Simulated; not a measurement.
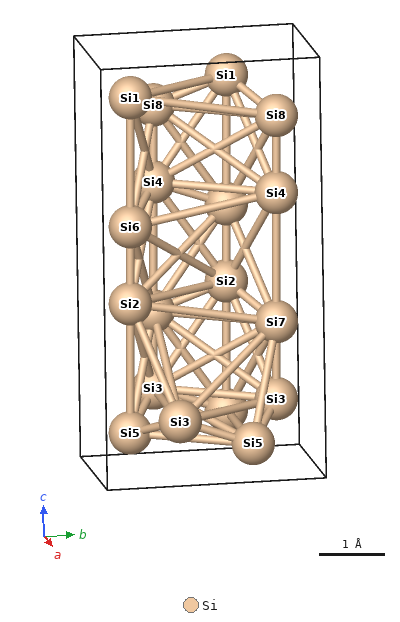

The structure (ball-and-stick view of the cell 2 times as large as that of the calculation, set on its symmetry axes, seen slightly off an axis; atoms are numbered from 1 in the order of the input). An atom can appear more than once, as a periodic image.

**Si: a failed or faulty run and its cure**

System: Si (8 atoms in the cell).
Method of run A: DFT, LDA, plane waves, PAW, PAW set soft_1, no spin polarisation.

The structure derives from a Materials Project entry. Some settings of this run were made unusual or wrong on purpose. Text and figures count atoms from 1; the logs count them from 0 in places.

## The input, run A
```yaml
crystal:
  lattice:
    - [-2.01176433, 0.0, 0.0]
    - [-1.00588216, -1.74223901, 0.0]
    - [-0.25147054, -0.43555975, 6.65566427]
  atoms:
    - { symbol: Si, position: [0.3333333333, 0.1067038276, 0.906518023] }
    - { symbol: Si, position: [0.3333333333, 0.2317038276, 0.406518023] }
    - { symbol: Si, position: [0.6666666667, 0.6275371609, 0.156518023] }
    - { symbol: Si, position: [0.6666666667, 0.5025371609, 0.656518023] }
    - { symbol: Si, position: [0.3333333333, 0.3099628391, 0.093481977] }
    - { symbol: Si, position: [0.3333333333, 0.1849628391, 0.593481977] }
    - { symbol: Si, position: [0.6666666667, 0.5807961724, 0.343481977] }
    - { symbol: Si, position: [0.6666666667, 0.4557961724, 0.843481977] }
basis:
  ecutwfc: 420
kpoints:
  mp_grid: { grid: [10, 10, 3] }
hamiltonian:
  xc: lda
  pseudopotentials: { kind: paw, paw: { folder: soft_1 } }
scf:
  occupations: { method: gaussian, width: 0.03 }
  max_iter: 50
output:
  forces: true
  eigenvalues: true
  stress: true
```

Launched with:
```bash
dft run input.yaml --threads 2 --pin off --max-ram 4096MiB --backend cpu --events-out ev --progress --plain --runs-dir out
```

Hardware: 2 threads of Arm Neoverse N1, 98 GiB of memory available, shared host.

## Output, shortened to warnings, some set-up lines, iterations and results (run A)
```
Warning: [file] the record states the generating functional pbe (its physics header spells it `PBE`), which answers neither for hamiltonian.xc's functional nor for the lda family's — results may be inconsistent (PPs are generated against a specific XC)
Basis set: ecut = 420 eV, 467 PW (Γ)
Symmetry: 2 space group operations
k-points: 86 of 300 (time reversal used)
Initial density: superposition of atomic densities (chi_scale 0.1, normalization cell)
[...]
SCF iter   1: F=—  HF=-4397.981095 eV  |F-HF|=—  |Δ(HF+E_count)|=         —  Δρ=2.70e-1  dr2=5.69e0  ethr=3.10e-3  ⟨swp⟩=41.7  Hψ=52600  notcnv=8  defer=12
SCF iter   2: F=—  HF=-4392.450681 eV  |F-HF|=—  |Δ(HF+E_count)|=    5.53e0  Δρ=1.48e-1  dr2=1.86e0  ethr=3.10e-3  ⟨swp⟩=10.8  Hψ=11316  notcnv=0  defer=279
SCF iter   3: F=—  HF=-4391.253309 eV  |F-HF|=—  |Δ(HF+E_count)|=    1.20e0  Δρ=8.23e-3  dr2=1.03e-2  ethr=3.10e-3  ⟨swp⟩=10.2  Hψ=11091  notcnv=0  defer=280
SCF iter   4: F=—  HF=-4391.277856 eV  |F-HF|=—  |Δ(HF+E_count)|=   2.45e-2  Δρ=3.84e-3  dr2=6.71e-3  ethr=3.21e-5  ⟨swp⟩=13.1  Hψ=15193  notcnv=0  defer=265
SCF iter   5: F=—  HF=-4391.276571 eV  |F-HF|=—  |Δ(HF+E_count)|=   1.28e-3  Δρ=1.27e-3  dr2=5.62e-4  ethr=2.10e-5  ⟨swp⟩=7.3  Hψ=8082  notcnv=0  defer=260
SCF iter   6: F=—  HF=-4391.276551 eV  |F-HF|=—  |Δ(HF+E_count)|=   2.04e-5  Δρ=2.31e-4  dr2=2.23e-5  ethr=1.76e-6  ⟨swp⟩=6.4  Hψ=6578  notcnv=0  defer=252
SCF iter   7: F=—  HF=-4391.276579 eV  |F-HF|=—  |Δ(HF+E_count)|=   2.81e-5  Δρ=3.36e-5  dr2=1.59e-7  ethr=6.96e-8  ⟨swp⟩=10.7  Hψ=9923  notcnv=0  defer=252
SCF iter   8: F=-4391.276580 eV  HF=-4391.276580 eV  |F-HF|=1.53e-8  |Δ(HF+E_count)|=   5.45e-7  Δρ=9.92e-6  dr2=2.04e-8  ethr=3.13e-10  ⟨swp⟩=95.0  Hψ=73989  notcnv=0
SCF 1 converged in 8 iterations: F = -4391.276580 eV  dr2 = 2.04e-8
  Residual-converged pass: ⟨swp⟩=1.3  Hψ=2455  notcnv=0  max |occ|·‖R‖ = 4.7e-6 eV (tolerance 6.7e-6 eV)  dr2=2.04e-8  dr2_onsite=1.33e-8  max |Δocc| = 6.3e-9
SCF converged after 8 iterations
Free energy (F): -4391.276580 eV
Harris-Foulkes:  -4391.276580 eV  (|F-HF|=1.53e-8)
Internal energy: -4391.275969 eV  (E = F + TS)
E sigma→0 (E₀):  -4391.276274 eV
Entropy (-TS):   -0.000610 eV (-0.076 meV/atom)
Fermi energy:    52.756633 eV
--- Per-component energies (eV) ---
  E_band       = 1261.051905
  E_kinetic    = 956.681589
  E_local      = 452.067293  (includes V_loc(G=0)·N_el)
  E_nonlocal   = 551.834719
  E_hartree    = 7.112589
  E_xc         = -648.371914
  E_vxc        = -619.812610  (∫ρ·V_xc dr)
  E_paw        = -3971.588707  (= ΣΔE_a)
  E_vpaw       = -93.944268  (= ΣTr[D̂ρ^β])
  E_aug_tail   = 0.000121  (compensation charges beyond the density's cutoff)
  E_ewald      = -1739.686305
  E_core_change = 0.674646  (= ΣΔE_core)
  E_smearing   = -0.000610  (= −TS)
  E_closure    = 0.000000  (closes the sum)
  Σ components = -4391.276580   (vs F -4391.276580, Δ=0.00e0)
--- Forces (eV/Å), atoms counted from 1 ---
  atom   1  Si    10.61985894    19.54114158    23.20962680
  atom   2  Si    -0.32262790     0.35197371    -0.51754942
  atom   3  Si     1.30171835     0.54543204     5.51541008
  atom   4  Si     0.43336628     0.40204321    -0.81048166
  atom   5  Si   -11.61319550   -18.96763846   -23.20962680
  atom   6  Si    -0.46613212     0.10341711     0.51754942
  atom   7  Si    -0.13149649    -0.57632781     0.81048166
  atom   8  Si     0.17850118    -1.40003718    -5.51541008
  max |Σ_I F_I| component: 7.27e-6 eV/Å
--- Stress (GPa, compression-positive) ---
     4912.693926      22.633977     -90.959077
       22.633977    4938.829392    -157.545743
      -90.959080    -157.545749    4272.786514
  P = ⅓ Tr σ = 4708.1033 GPa (47081.033 kbar)
```

### What should be changed in this input?

This input holds a deliberate fault: a lattice far too small (`crystal.lattice`). The atoms are squeezed together and the pressure is enormous. The program still converged; that alone doesn't make its numbers results for the intended system. The program warns: the PAW datasets were made with another functional.

A run of the same system that converges differs from this input as follows (lines with − go, lines with + come):
```diff
-    - [-2.01176433, 0.0, 0.0]
-    - [-1.00588216, -1.74223901, 0.0]
-    - [-0.25147054, -0.43555975, 6.65566427]
+    - [-3.8016851185, 0.0, 0.0]
+    - [-1.9008425592, -3.2923558898, 0.0]
+    - [-0.4752106398, -0.8230889725, 12.5773876662]
-  max_iter: 50
```

## Output, shortened to warnings, some set-up lines, iterations and results (run B)
```
Warning: [file] the record states the generating functional pbe (its physics header spells it `PBE`), which answers neither for hamiltonian.xc's functional nor for the lda family's — results may be inconsistent (PPs are generated against a specific XC)
Basis set: ecut = 420 eV, 3083 PW (Γ)
Symmetry: 2 space group operations
k-points: 86 of 300 (time reversal used)
Initial density: superposition of atomic densities (chi_scale 0.1, normalization cell)
[...]
SCF iter   1: F=—  HF=-4869.737942 eV  |F-HF|=—  |Δ(HF+E_count)|=         —  Δρ=4.65e-2  dr2=3.31e0  ethr=3.10e-3  ⟨swp⟩=8.8  Hψ=13905  notcnv=0
SCF iter   2: F=—  HF=-4869.019214 eV  |F-HF|=—  |Δ(HF+E_count)|=   7.19e-1  Δρ=2.60e-2  dr2=1.08e0  ethr=3.10e-3  ⟨swp⟩=2.1  Hψ=3261  notcnv=0  defer=166
SCF iter   3: F=—  HF=-4868.674209 eV  |F-HF|=—  |Δ(HF+E_count)|=   3.45e-1  Δρ=2.24e-3  dr2=1.11e-2  ethr=3.10e-3  ⟨swp⟩=3.0  Hψ=3663  notcnv=0  defer=166
SCF iter   4: F=—  HF=-4868.675331 eV  |F-HF|=—  |Δ(HF+E_count)|=   1.12e-3  Δρ=8.96e-4  dr2=2.48e-3  ethr=3.48e-5  ⟨swp⟩=2.8  Hψ=2956  notcnv=0  defer=119
SCF iter   5: F=—  HF=-4868.675613 eV  |F-HF|=—  |Δ(HF+E_count)|=   2.82e-4  Δρ=1.45e-4  dr2=1.48e-4  ethr=7.75e-6  ⟨swp⟩=2.1  Hψ=2269  notcnv=0  defer=119
SCF iter   6: F=—  HF=-4868.675607 eV  |F-HF|=—  |Δ(HF+E_count)|=   5.34e-6  Δρ=4.05e-5  dr2=4.53e-6  ethr=4.61e-7  ⟨swp⟩=2.2  Hψ=2655  notcnv=0  defer=119
SCF iter   7: F=—  HF=-4868.675608 eV  |F-HF|=—  |Δ(HF+E_count)|=   4.59e-7  Δρ=1.20e-5  dr2=4.30e-7  ethr=1.41e-8  ⟨swp⟩=2.0  Hψ=3110  notcnv=0  defer=119
SCF iter   8: F=-4868.675608 eV  HF=-4868.675608 eV  |F-HF|=1.00e-9  |Δ(HF+E_count)|=   1.54e-8  Δρ=1.98e-6  dr2=8.56e-9  ethr=3.13e-10  ⟨swp⟩=11.5  Hψ=10938  notcnv=0
SCF 1 converged in 8 iterations: F = -4868.675608 eV  dr2 = 8.56e-9
SCF converged after 8 iterations
Free energy (F): -4868.675608 eV
Harris-Foulkes:  -4868.675608 eV  (|F-HF|=1.00e-9)
Internal energy: -4868.675607 eV  (E = F + TS)
E sigma→0 (E₀):  -4868.675608 eV
Entropy (-TS):   -0.000000 eV (-0.000 meV/atom)
Fermi energy:    6.563906 eV
--- Per-component energies (eV) ---
  E_band       = 36.186560
  E_kinetic    = 326.576383
  E_local      = -195.931592  (includes V_loc(G=0)·N_el)
  E_nonlocal   = 190.982262
  E_hartree    = 57.937592
  E_xc         = -448.440680
  E_vxc        = -384.900198  (∫ρ·V_xc dr)
  E_paw        = -3879.872529  (= ΣΔE_a)
  E_vpaw       = -16.415834  (= ΣTr[D̂ρ^β])
  E_aug_tail   = 0.000290  (compensation charges beyond the density's cutoff)
  E_ewald      = -920.601980
  E_core_change = 0.674646  (= ΣΔE_core)
  E_smearing   = -0.000000  (= −TS)
  E_closure    = -0.000000  (closes the sum)
  Σ components = -4868.675608   (vs F -4868.675608, Δ=0.00e0)
--- Forces (eV/Å), atoms counted from 1 ---
  atom   1  Si    -0.39866745    -0.85457891     0.71886445
  atom   2  Si    -0.00568522    -0.01353459    -0.00159948
  atom   3  Si    -0.09870045    -0.06973129    -0.01372482
  atom   4  Si    -0.10250844    -0.11102083    -0.04600223
  atom   5  Si     0.54075333     0.77254559    -0.71886445
  atom   6  Si     0.00887869     0.01169083     0.00159948
  atom   7  Si     0.04489264     0.14428533     0.04600223
  atom   8  Si     0.01103884     0.12034274     0.01372482
  max |Σ_I F_I| component: 1.95e-6 eV/Å
--- Stress (GPa, compression-positive) ---
       -0.120761      -0.538467       1.741361
       -0.538467      -0.742530       3.016126
        1.741361       3.016126      -1.236088
  P = ⅓ Tr σ = -0.6998 GPa (-6.998 kbar)
```

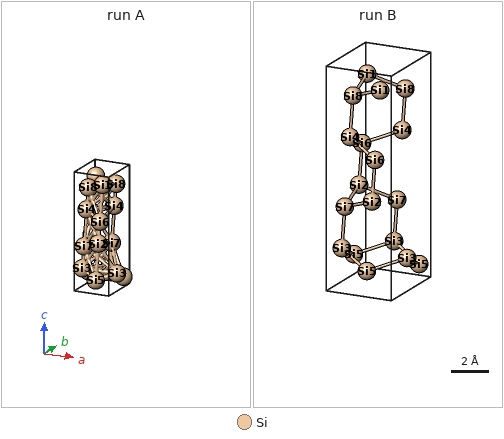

The two input geometries at one scale (ball-and-stick view of the cell 2 times as large as that of the calculation, set on its symmetry axes, seen slightly off an axis). No atom moves by more than 0.005 Å relative to the cell. The volume changes by +574.8 %, with a 2.012 → 3.802 Å (+89.0 %), b 3.484 → 6.585 Å (+89.0 %), c 6.675 → 12.613 Å (+89.0 %). Among the contacts that change: Si1–Si5 2.619 → 4.950 Å, Si3–Si8 2.572 → 4.861 Å, Si1–Si3 2.529 → 4.779 Å, Si2–Si6 2.366 → 4.470 Å.

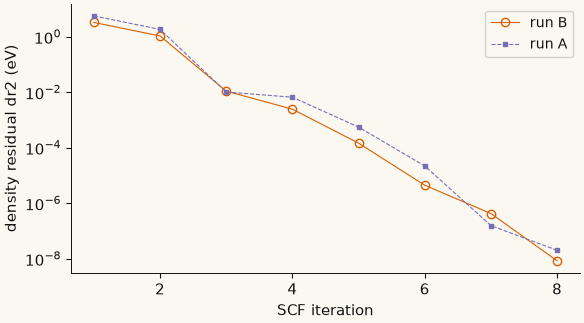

Convergence of the two runs: density residual dr2 against the SCF iteration. Run B takes 8 iterations in all, and run A takes 8.

## The two runs side by side

```csv
quantity,run A,run B
outcome,converged,converged
free energy per atom (eV),−548.9096,−608.5845
gap on the mesh (eV),0.00,0.15
pressure (GPa),4708.10,−0.70
volume per atom (Å³),2.92,19.68
largest force (eV/Å),32.145,1.186
SCF iterations,8,8
irreducible k-points,86,86
plane waves at Γ,467,3083
wall time (shared host),22 s,27 s
```

With the same functional and potentials, run B lies 59674.9 meV per atom lower. A gap of 0.15 eV opens on the mesh, where run A has none. The pressure goes from 4708.10 to −0.70 GPa. The largest force goes from 32.145 to 1.186 eV/Å. The volume per atom goes from 2.92 to 19.68 Å³. The number of SCF iterations is the same. The plane waves at Γ go from 467 to 3083.

Notes on run B: The program warns: the PAW datasets were made with another functional.
